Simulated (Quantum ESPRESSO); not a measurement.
Run report: F, relaxation of cell and atoms (part 3 of 3)

The same run, continued: F (P1, 4 atoms in the cell); Kohn-Sham DFT of a periodic cell, PBEsol with D2, GBRV 1.5 PBEsol, no spin polarisation (Quantum ESPRESSO 7.5); cutoff 612.26 eV, 5×5×2 k-mesh, Gaussian smearing of 0.2 eV. The structure derives from an entry of the Crystallography Open Database. The run did not end well.

Geometry of the input (Å; fractional positions):
```
2.7500  -1.6400  0.0000
2.7500  1.6400  0.0000
-1.5360  0.0000  7.1200
F  0.0570  0.0586  0.1011
F  0.9519  0.9527  0.9047
F  0.4945  0.4852  0.5988
F  0.4965  0.5036  0.3953
```

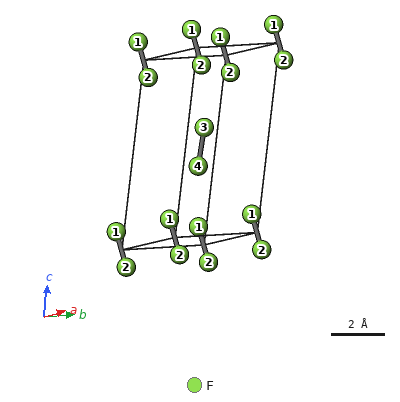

Figure 1. The input geometry (ball-and-stick view of the reduced cell, seen at an oblique angle; atoms are numbered from 1 in the order of the input). An atom can appear more than once, as a periodic image.

**Log, continued**
```
     Davidson diagonalization with overlap
     ethr =  5.66E-08,  avg # of iterations =  1.2

     total energy              =    -193.43845103 Ry
     estimated scf accuracy    <       0.00001587 Ry

     iteration #  2     ecut=    45.00 Ry     beta= 0.50
     Davidson diagonalization with overlap
     ethr =  5.67E-08,  avg # of iterations =  1.0

     total energy              =    -193.43845047 Ry
     estimated scf accuracy    <       0.00000590 Ry

     iteration #  3     ecut=    45.00 Ry     beta= 0.50
     Davidson diagonalization with overlap
     ethr =  2.11E-08,  avg # of iterations =  2.0

     total energy              =    -193.43845103 Ry
     estimated scf accuracy    <       0.00000570 Ry

     iteration #  4     ecut=    45.00 Ry     beta= 0.50
     Davidson diagonalization with overlap
     ethr =  2.03E-08,  avg # of iterations =  1.0

     total energy              =    -193.43845178 Ry
     estimated scf accuracy    <       0.00000014 Ry

     iteration #  5     ecut=    45.00 Ry     beta= 0.50
     Davidson diagonalization with overlap
     ethr =  4.82E-10,  avg # of iterations =  2.0

     total energy              =    -193.43845180 Ry
     estimated scf accuracy    <       0.00000005 Ry

     iteration #  6     ecut=    45.00 Ry     beta= 0.50
     Davidson diagonalization with overlap
     ethr =  1.94E-10,  avg # of iterations =  1.0

     total energy              =    -193.43845181 Ry
     estimated scf accuracy    <          6.0E-10 Ry

     iteration #  7     ecut=    45.00 Ry     beta= 0.50
     Davidson diagonalization with overlap
     ethr =  2.16E-12,  avg # of iterations =  2.0

     total energy              =    -193.43845181 Ry
     estimated scf accuracy    <          3.1E-11 Ry

     iteration #  8     ecut=    45.00 Ry     beta= 0.50
     Davidson diagonalization with overlap
     ethr =  1.09E-13,  avg # of iterations =  1.3

     End of self-consistent calculation

          k = 0.0000 0.0000 0.0000 (  2235 PWs)   bands (ev):

   -27.6790 -27.5070 -21.2801 -20.7870  -9.4708  -8.3755  -5.7789  -5.7511
    -5.6970  -5.6409  -2.8098  -2.6405  -2.5837  -2.4350   0.1342   1.3492
     7.2207   9.4542  10.7560  16.9373  17.5634

          k =-0.0103 0.0007-0.2352 (  2228 PWs)   bands (ev):

   -27.6308 -27.5591 -21.0594 -21.0134  -8.9746  -8.9259  -5.7452  -5.7209
    -5.6827  -5.6717  -2.7757  -2.7120  -2.5255  -2.4910   0.7133   0.7581
     8.0579   8.0796  13.0812  13.1008  21.4745

          k = 0.1218 0.2120 0.0308 (  2218 PWs)   bands (ev):

   -27.6073 -27.4617 -21.1951 -20.7971  -9.3605  -8.4589  -6.2142  -6.1291
    -5.8413  -5.7657  -2.8290  -2.7587  -2.7212  -2.6218   0.3371   1.2677
     8.3733  10.5011  11.5204  16.9374  17.4089

          k = 0.1116 0.2126-0.2045 (  2223 PWs)   bands (ev):

   -27.5762 -27.4951 -21.0604 -20.9353  -9.0490  -8.7955  -6.2597  -6.1164
    -5.8572  -5.7124  -2.8969  -2.7915  -2.6740  -2.5467   0.6558   0.9244
     8.9331   9.3289  13.3180  14.3456  17.6007

          k = 0.2437 0.4239 0.0615 (  2202 PWs)   bands (ev):

   -27.4816 -27.3944 -21.0139 -20.8568  -9.0729  -8.7111  -6.8488  -6.7928
    -5.9595  -5.8980  -3.1211  -3.0959  -2.7748  -2.6992   0.7153   1.0475
    10.9106  12.5595  13.3503  14.4106  15.1831

          k = 0.2334 0.4246-0.1737 (  2210 PWs)   bands (ev):

   -27.4846 -27.3912 -21.0295 -20.8414  -9.0609  -8.6693  -7.0037  -6.7535
    -6.0286  -5.8080  -3.2722  -2.9492  -2.8299  -2.5391   0.6474   1.0534
    11.2531  11.7269  14.1139  14.4645  15.0366

          k = 0.2447-0.0008 0.0627 (  2223 PWs)   bands (ev):

   -27.5972 -27.4656 -21.1834 -20.8374  -9.3315  -8.5388  -6.1940  -6.1623
    -5.8809  -5.7144  -2.8847  -2.7699  -2.6464  -2.4134   0.3646   1.2011
     8.3869  10.1164  11.8333  16.4576  17.2281

          k = 0.2344-0.0001-0.1726 (  2233 PWs)   bands (ev):

   -27.5805 -27.4835 -21.1144 -20.9085  -9.1680  -8.7116  -6.2630  -6.1099
    -5.8473  -5.7517  -2.8895  -2.7370  -2.5883  -2.4677   0.5472   1.0048
     8.6635   9.5217  12.7826  14.9055  17.3780

          k = 0.3665 0.2112 0.0935 (  2209 PWs)   bands (ev):

   -27.4968 -27.4078 -21.0503 -20.8834  -9.1187  -8.7178  -6.6173  -6.5935
    -6.1052  -5.9645  -2.9943  -2.9036  -2.7615  -2.5962   0.6463   1.0352
    10.2666  11.4741  13.4900  15.0734  16.0220

          k = 0.3563 0.2119-0.1418 (  2209 PWs)   bands (ev):

   -27.5001 -27.4043 -21.0656 -20.8681  -9.1339  -8.6858  -6.6692  -6.5981
    -6.0628  -5.9816  -3.0178  -2.9243  -2.6781  -2.6035   0.6227   1.0413
    10.3109  11.3943  13.6189  15.2399  15.7547

          k =-0.1208-0.6367-0.0296 (  2205 PWs)   bands (ev):

   -27.4445 -27.3671 -20.9675 -20.8770  -8.9624  -8.7902  -6.8454  -6.7467
    -6.2932  -6.2236  -3.1974  -3.0022  -2.8400  -2.7181   0.8049   0.9602
    12.4353  12.7355  14.0519  14.6457  14.9948

          k =-0.1311-0.6360-0.2649 (  2196 PWs)   bands (ev):

   -27.4463 -27.3652 -20.9819 -20.8626  -8.9873  -8.7463  -6.9500  -6.7129
    -6.3447  -6.1135  -3.2615  -3.0014  -2.8777  -2.6079   0.7513   0.9963
    12.5179  12.8648  13.6975  14.2575  15.1363

          k = 0.0010-0.4247 0.0012 (  2199 PWs)   bands (ev):

   -27.5164 -27.3979 -21.0858 -20.7917  -9.2067  -8.5380  -6.6261  -6.5439
    -6.1208  -6.0358  -3.1198  -2.9767  -2.8118  -2.6535   0.5478   1.1833
    10.1964  12.4990  12.5389  15.4805  16.0391

          k =-0.0092-0.4240-0.2341 (  2216 PWs)   bands (ev):

   -27.4942 -27.4214 -20.9634 -20.9162  -8.8978  -8.8545  -6.6860  -6.5949
    -6.0636  -5.9715  -3.1883  -3.0021  -2.7985  -2.5672   0.8213   0.8897
    10.8370  10.9073  14.9248  15.0096  15.6265

          k = 0.4894-0.0015 0.1254 (  2201 PWs)   bands (ev):

   -27.4686 -27.3887 -21.0300 -20.9177  -9.0536  -8.7946  -6.9229  -6.7773
    -6.0823  -5.8250  -3.1111  -2.8455  -2.7509  -2.3813   0.6737   0.9580
    11.0627  11.5822  14.1581  14.2414  14.6014

          k = 0.4791-0.0009-0.1099 (  2200 PWs)   bands (ev):

   -27.4704 -27.3868 -21.0396 -20.9076  -9.1036  -8.7928  -6.8597  -6.7266
    -5.9938  -5.9259  -3.0797  -3.0014  -2.6008  -2.5208   0.7172   0.9776
    10.8213  12.3373  13.2550  14.1973  15.4171

          k = 0.0021-0.8494 0.0023 (  2214 PWs)   bands (ev):

   -27.4365 -27.3633 -20.9696 -20.9232  -8.9283  -8.8563  -6.9093  -6.7350
    -6.3937  -6.1355  -3.0647  -2.9529  -2.8099  -2.5828   0.8016   0.8828
    12.5552  12.8018  13.4165  13.8601  15.4395

          k =-0.0082-0.8488-0.2329 (  2196 PWs)   bands (ev):

   -27.4365 -27.3633 -20.9688 -20.9237  -8.9413  -8.9026  -6.7696  -6.7565
    -6.2643  -6.2554  -3.0885  -3.0624  -2.7264  -2.6600   0.8478   0.8981
    12.4582  12.6526  14.1747  14.5590  14.6503

          k =-0.1229 0.2127-0.0319 (  2218 PWs)   bands (ev):

   -27.6070 -27.4615 -21.1925 -20.7949  -9.3561  -8.4573  -6.2099  -6.1257
    -5.8478  -5.7754  -2.8249  -2.7647  -2.7285  -2.6429   0.3407   1.2670
     8.3870  10.5052  11.5460  16.9154  17.4822

          k =-0.1126 0.2121 0.2033 (  2223 PWs)   bands (ev):

   -27.5768 -27.4939 -21.0630 -20.9279  -9.0581  -8.7801  -6.2615  -6.1091
    -5.8614  -5.7195  -2.9103  -2.7983  -2.6802  -2.5537   0.6447   0.9389
     8.9377   9.3572  13.2952  14.3788  17.6252

          k =-0.2457 0.4255-0.0639 (  2202 PWs)   bands (ev):

   -27.4812 -27.3935 -21.0068 -20.8507  -9.0619  -8.7033  -6.8565  -6.8015
    -5.9632  -5.9056  -3.1279  -3.0972  -2.8062  -2.7245   0.7175   1.0471
    10.9400  12.5596  13.3994  14.5036  15.1801

          k =-0.2355 0.4248 0.1714 (  2210 PWs)   bands (ev):

   -27.4859 -27.3885 -21.0308 -20.8267  -9.0713  -8.6429  -7.0157  -6.7458
    -6.0324  -5.8156  -3.3015  -2.9538  -2.8552  -2.5579   0.6330   1.0752
    11.2616  11.7848  14.1317  14.4689  15.0885

          k =-0.3676 0.2135-0.0946 (  2209 PWs)   bands (ev):

   -27.4965 -27.4073 -21.0457 -20.8800  -9.1116  -8.7148  -6.6225  -6.5990
    -6.1044  -5.9713  -3.0096  -2.9145  -2.7662  -2.6031   0.6492   1.0343
    10.2936  11.4890  13.5306  15.1136  15.9882

          k =-0.3573 0.2128 0.1406 (  2209 PWs)   bands (ev):

   -27.5009 -27.4026 -21.0662 -20.8593  -9.1395  -8.6708  -6.6740  -6.6029
    -6.0600  -5.9857  -3.0425  -2.9431  -2.6835  -2.5999   0.6144   1.0543
    10.3285  11.4361  13.6157  15.2751  15.7505

          k = 0.1239-0.6375 0.0331 (  2205 PWs)   bands (ev):

   -27.4443 -27.3665 -20.9633 -20.8730  -8.9569  -8.7842  -6.8539  -6.7515
    -6.2950  -6.2262  -3.2018  -3.0091  -2.8527  -2.7315   0.8051   0.9612
    12.4448  12.7539  14.0873  14.6195  15.0852

          k = 0.1342-0.6381 0.2683 (  2196 PWs)   bands (ev):

   -27.4473 -27.3633 -20.9849 -20.8512  -8.9999  -8.7236  -6.9630  -6.7073
    -6.3444  -6.1172  -3.2867  -2.9988  -2.8935  -2.6142   0.7364   1.0150
    12.4986  12.9104  13.7186  14.3357  15.1300

     the Fermi energy is    -1.4412 ev

!    total energy              =    -193.43845181 Ry
     estimated scf accuracy    <          2.9E-12 Ry
     smearing contrib. (-TS)   =      -0.00000000 Ry
     internal energy E=F+TS    =    -193.43845181 Ry

     The total energy is F=E-TS. E is the sum of the following terms:
     one-electron contribution =    -115.77339743 Ry
     hartree contribution      =      70.29357008 Ry
     xc contribution           =     -35.98450293 Ry
     ewald contribution        =    -111.95355344 Ry
     Dispersion Correction     =      -0.02056809 Ry

     convergence has been achieved in   8 iterations

     Forces acting on atoms (cartesian axes, Ry/au):

     atom    1 type  1   force =    -0.00009131   -0.00003432   -0.00020974
     atom    2 type  1   force =    -0.00005078    0.00003014    0.00019542
     atom    3 type  1   force =     0.00025444   -0.00008157   -0.00022672
     atom    4 type  1   force =    -0.00011235    0.00008574    0.00024104

     Total force =     0.000544     Total SCF correction =     0.000004

     Computing stress (Cartesian axis) and pressure

          total   stress  (Ry/bohr**3)                   (kbar)     P=       -0.17
  -0.00000062   0.00000049   0.00000103           -0.09        0.07        0.15
   0.00000049   0.00000043   0.00000064            0.07        0.06        0.09
   0.00000103   0.00000064  -0.00000331            0.15        0.09       -0.49

     Energy error            =      8.9E-07 Ry
     Gradient error          =      2.5E-04 Ry/Bohr
     Cell gradient error     =      4.9E-01 kbar

     number of scf cycles    =  40
     number of bfgs steps    =  39

     enthalpy           old  =    -193.4384509223 Ry
     enthalpy           new  =    -193.4384518100 Ry

     CASE: enthalpy          _new < enthalpy          _old

     new trust radius        =       0.0004924868 bohr

     The maximum number of steps has been reached.

     End of BFGS Geometry Optimization
     new unit-cell volume =    366.51513 a.u.^3 (    54.31194 Ang^3 )
     density =      2.32344 g/cm^3

CELL_PARAMETERS (angstrom)
   2.642792998  -1.501516191  -0.119773124
   2.650239596   1.514027518  -0.111324968
  -1.763514198   0.014656400   6.882513697

ATOMIC_POSITIONS (crystal)
F                0.0829904816        0.0876248874        0.0971564570
F                0.9194405814        0.9146767605        0.9029796566
F                0.4973075294        0.4844522170        0.5970773330
F                0.5002614076        0.5132461351        0.4027865533

     NEW-OLD atomic charge density approx. for the potential
     New effective cutoffs (rho, wfc):  428.66   53.64

=------------------------------------------------------------------------------=
   JOB DONE.
=------------------------------------------------------------------------------=
```

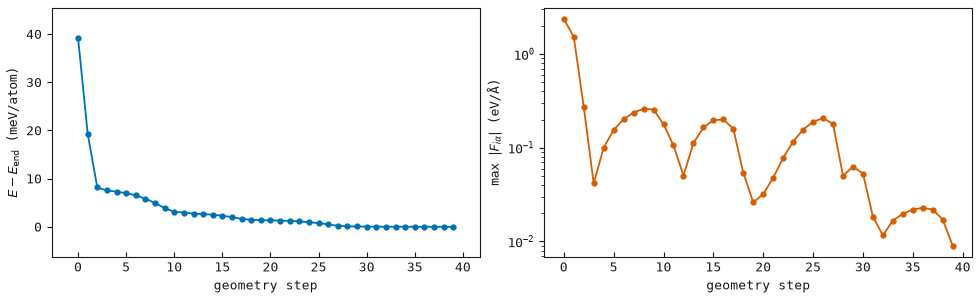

Figure 2. Progress of the relaxation, step by step (steps are counted from 0).

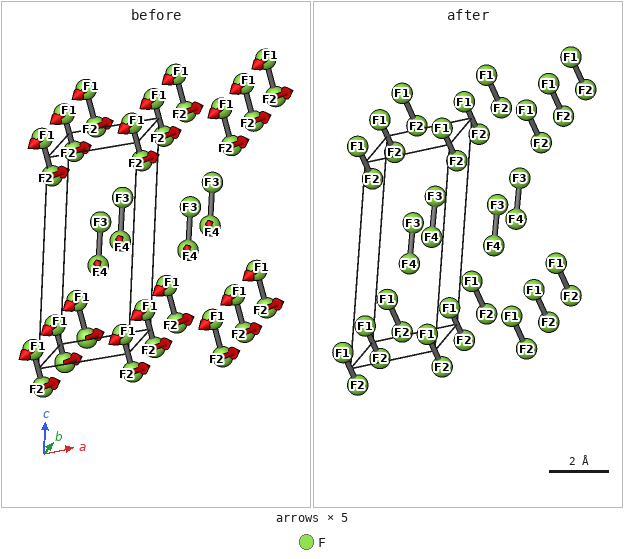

Figure 3. Before (left) and after (right) the relaxation, at one scale (ball-and-stick view of the reduced cell, repeated 2 × 2 × 1, with bonded neighbours outside it, seen slightly off an axis). The red arrows give the displacements (without the part carried along by the change of the cell), magnified 5 times. The relaxation stopped without meeting its thresholds, so the last structure isn't shown to be converged. After 39 geometry steps the energy has fallen by 39.2 meV per atom. The largest force component goes from 2.4 to 0.009 eV/Å. The largest move relative to the cell is that of F2, 0.18 Å. The drawn cell changes as follows: a 3.202 → 3.042 Å (−5.0 %), b 3.202 → 3.054 Å (−4.6 %), c 7.284 → 7.105 Å (−2.5 %), α 79.6° → 75.5°, β 79.6° → 75.2°, γ 61.6° → 59.3°; the volume changes by −15.4 %. Among the contacts that change: F3–F4 1.495 → 1.408 Å, F1–F2 1.426 → 1.409 Å. The space group stays P1 (No. 1). (Atoms are counted from 1 in the order of the input.)

**Outcome**

- outcome: not converged
- space group (tolerance 0.01 Å): P1 (1)
- electrons treated: 28
- free energy: −2631.8642 eV
- Fermi energy: −1.441 eV
- gap on the k-point mesh: 2.52 eV
- pressure: −0.02 GPa
- final volume: 54.31 Å³
- largest force (length of the vector) at the end: 0.009 eV/Å
- final cell: a = 3.042 Å, b = 3.054 Å, c = 7.105 Å, α = 104.46°, β = 104.76°, γ = 59.30°
- hardware: 1 thread of Intel Xeon (Sapphire Rapids), 16 GiB of memory available, shared host
- wall time: 7.9 min
- peak memory: 0.1 GiB

The run did not converge. Its last values aren't those of a finished run. Further notes kept with the run: D2 scale of PBE kept for another functional. Points of doubt noted for this run: coarse mesh; d2 scale of pbe kept for another functional.
